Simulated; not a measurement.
# Calculations on Si₂W₃

### Relaxation

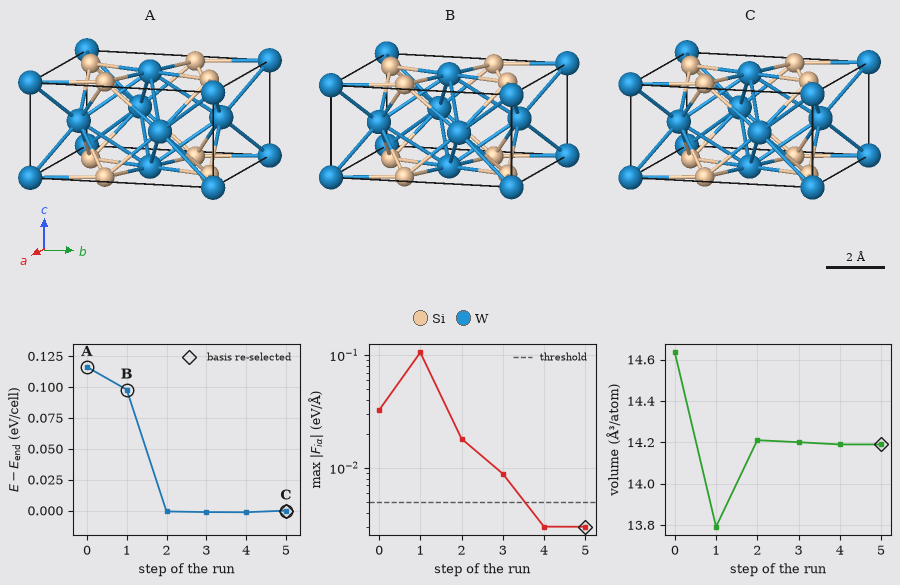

Frames of a relaxation of a crystal of Si2W3 (set up in P4/mbm), marked on the history of the run. The picture is a ball-and-stick view of the cell of the calculation, seen slightly off an axis.

Computed with DFT PBEsol, scalar-relativistic, plane waves, PAW.

Input file:
```yaml
crystal:
  lattice:
    - [6.615847, 0.0, 0.0]
    - [0.0, 6.615847, 0.0]
    - [0.0, 0.0, 3.343505]
  atoms:
    - { symbol: Si, position: [0.133998, 0.633998, 0.0] }
    - { symbol: Si, position: [0.866002, 0.366002, 0.0] }
    - { symbol: Si, position: [0.633998, 0.866002, 0.0] }
    - { symbol: Si, position: [0.366002, 0.133998, 0.0] }
    - { symbol: W, position: [0.5, 0.5, 0.0] }
    - { symbol: W, position: [0.0, 0.0, 0.0] }
    - { symbol: W, position: [0.659841, 0.159841, 0.5] }
    - { symbol: W, position: [0.340159, 0.840159, 0.5] }
    - { symbol: W, position: [0.159841, 0.340159, 0.5] }
    - { symbol: W, position: [0.840159, 0.659841, 0.5] }
basis:
  ecutwfc: 420
kpoints:
  mp_grid: { grid: [6, 6, 10] }
hamiltonian:
  xc: pbesol
scf:
  occupations: { method: gaussian, width: 0.1 }
output:
  forces: true
  stress: true
  eigenvalues: true
  write_density: true
  write_potential: true
  elf: true
  volumetric_format: npy
relax:
  adjacent_minimum: "off"
  f_tol: 0.005
  max_steps: 80
  cell: { stress_tol: 0.05 }
```

Run as
```bash
dft run input.yaml --threads 2 --pin off --max-ram 5120MiB --backend cpu --events-out ev --progress --plain --runs-dir out
```

What happens along the run?

Answer. The energy falls by 0.116 eV per cell of the calculation in 4 accepted moves (5 points after the start). Largest force component: 0.033 eV/Å at the start, 0.003 eV/Å at the end. The pressure goes from −7.67 to 0.00 GPa. At 1 point the geometry stayed and the basis and grid were re-selected for the new cell (energy shift of 1.3 meV per cell of the calculation at most each time). The atoms keep their places relative to the cell (all moves are under 0.005 Å). The drawn cell changes as follows: a = b 6.616 → 6.582 Å (−0.5 %), c 3.344 → 3.275 Å (−2.1 %); the volume changes by −3.0 %. Near-neighbour distances that change, for instance: Si1–W8 2.553 → 2.522 Å, W5–W10 2.996 → 2.967 Å, Si1–W10 2.570 → 2.540 Å, W7–W8 2.991 → 2.976 Å. The space group stays P4/mbm (No. 127). Cost: 90 s on 2 threads of Intel(R) Xeon(R) Platinum 8375C CPU @ 2.90GHz (Ice Lake) (shared host), peak memory 0.78 GiB. Energy changes below include the shifts from bases selected anew. From step 0 to 1: volume −5.8 %, energy −18.3 meV per cell of the calculation. From step 1 to 5: volume +2.9 %, energy −97.9 meV per cell of the calculation.

```
step  E − E(0), meV/atom  largest force component, eV/Å  pressure, GPa  volume, Å³/atom                      note
   0                0.00                         0.0326          -7.67           14.634                          
   1               -1.83                         0.1058           8.15           13.792                          
   2              -11.69                         0.0182          -0.37           14.210                          
   3              -11.74                         0.0089          -0.21           14.201                          
   4              -11.75                         0.0030           0.01           14.190                          
   5              -11.62                         0.0030           0.00           14.190  same geometry, new basis
```

### Scan

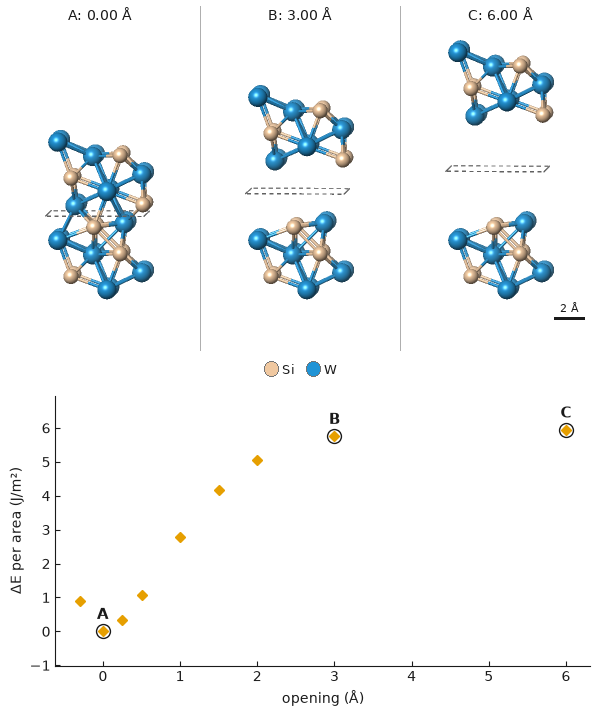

A crystal of Si2W3 (P4/mbm): the crystal is pulled apart rigidly along the normal of the (1 0 0) plane of the conventional cell, at a cut between a plane of Si/W below and one of Si/W above, 1.19 Å apart. One cut stands in each cell, which starts 13.2 Å high; nothing is relaxed, and the dashed outline marks the cut. The lettered frames are marked on the plot. The picture is a ball-and-stick view of the layers on both sides of the cut, seen from the side, nearly along the cut plane.

Computed with DFT PBEsol, scalar-relativistic, plane waves, PAW. (plane-wave cutoff 420 eV; k-point mesh 6 × 12 × 3; occupations gaussian; smearing width 0.15 eV; no spin polarisation). Energies (free energies at the smearing named) are counted from the relaxed crystal.

Question: What does the scan show?

Answer: At the widest opening, 6.00 Å, the energy has risen by 5.94 J/m², where the curve has levelled off: this is the ideal work of separation, the sum of the two unrelaxed surface energies of a slab 13.2 Å thick. The steepest rise lies between 0.50 Å and 1.00 Å, with a mean traction of about 34 GPa. Pressing the cut together by 0.30 Å costs 0.88 J/m².

### Scan

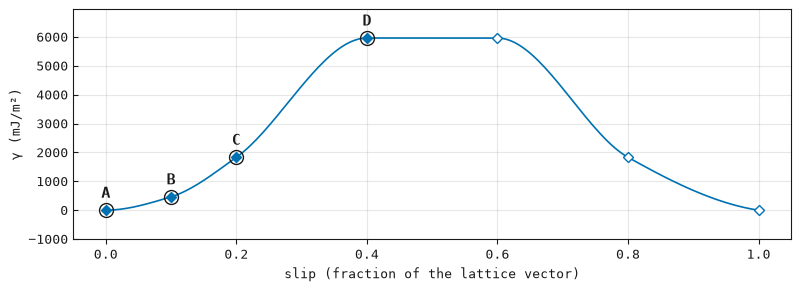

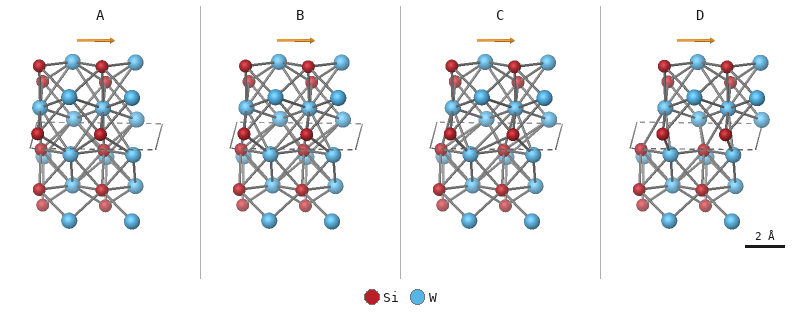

Energy scan for crystalline Si₂W₃ (P4/mbm), in which the crystal above a cut along the (1 0 0) plane of the conventional cell (between a plane of Si/W below and one of Si/W above, 1.19 Å apart) is slid rigidly by fractions of an in-plane lattice vector 3.27 Å long (a generalised stacking fault). One cut stands in each cell, which starts 13.2 Å high; nothing is relaxed, and the dashed outline marks the cut, the arrow on top the direction of slip. The lettered frames are marked on the plot. Hollow markers are points alike by symmetry, not computed again. A ball-and-stick model of the layers on both sides of the cut, seen from the side, nearly along the cut plane.

These are results of an electronic-structure code, DFT PBEsol, scalar-relativistic, plane waves, PAW, not measurements. Set-up: plane-wave cutoff 420 eV; k-point mesh 6 × 12 × 3; occupations gaussian; smearing width 0.15 eV; no spin polarisation. Energies (free energies at the smearing named) are counted from the relaxed crystal.

Question: Describe the profile.

Answer: The curve starts and ends at zero, since a full lattice vector restores the crystal. Its highest computed point is 5962 mJ/m² at slip 0.40 and 0.60. The points are too sparse to place its extrema closely. Relaxation across the fault would lower the values.
